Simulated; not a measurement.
System: AgB₂, space group P6/mmm (No. 191).

The given structure:
```
Ag B
1.0
     2.97489    0.00000    0.00000
    -1.48744    2.57633    0.00000
     0.00000    0.00000    4.11342
Ag B
1 2
Direct
  0.00000 0.00000 0.00000
  0.33333 0.66667 0.50000
  0.66667 0.33333 0.50000
```

Computed with an electronic-structure code: plane-wave density functional theory, PAW datasets, Gaussian smearing 0.05 eV: equation of state, the given zero-pressure cell scaled in volume with shape and atoms relaxed (as far as symmetry leaves them free). Level: BLYP with D3(BJ), no spin polarisation. The state reached is without moments.

| setting | value |
| --- | --- |
| exact exchange fraction | 0 |
| fraction rule | fixed |
| exchange screening | 0 1/Å |
| wave cutoff | 420 eV |
| k mesh | 10×10×8 |

V(given) is 10.51 Å³/atom.

What does the calculation give for the energy above the given cell and pressure against V/V(given)? The V/V(given) takes the values 0.96, 0.98, 1.00, 1.02, 1.04.

The energy above the given cell is 7.79 meV/atom at V/V(given) 0.96 and 6.60 meV/atom at 1.04; the lowest computed point is at V/V(given) 1.00 (0.00 meV/atom). The pressure falls from 6.12 GPa at V/V(given) 0.96 to −4.92 GPa at 1.04, and changes sign near 1.00. The bulk modulus is 136 GPa. The bulk modulus pressure slope is 4.34. The gap on the k mesh is 0 eV.

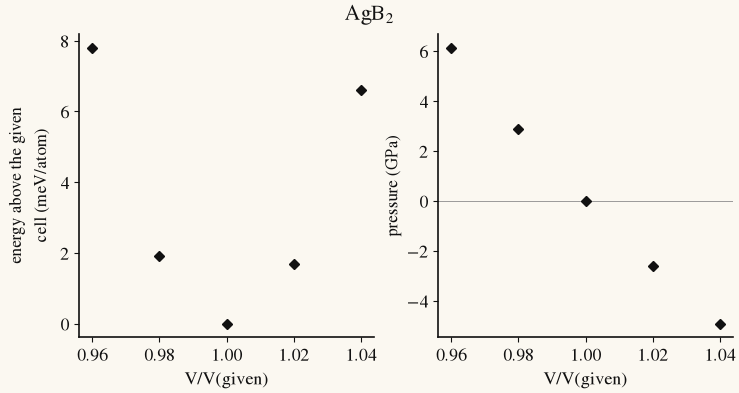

Cost: 5 of the runs behind this (inputs of 3 atoms) took 2 to 2.9 s of wall time each (median 2.7 s), on 4 threads of Arm Neoverse V1. Launch command: `dft run input.yaml --threads 4 --pin off --max-ram 8192MiB --backend cpu --events-out ev --progress --plain --runs-dir out`. The hosts were shared, and the program was a development build.
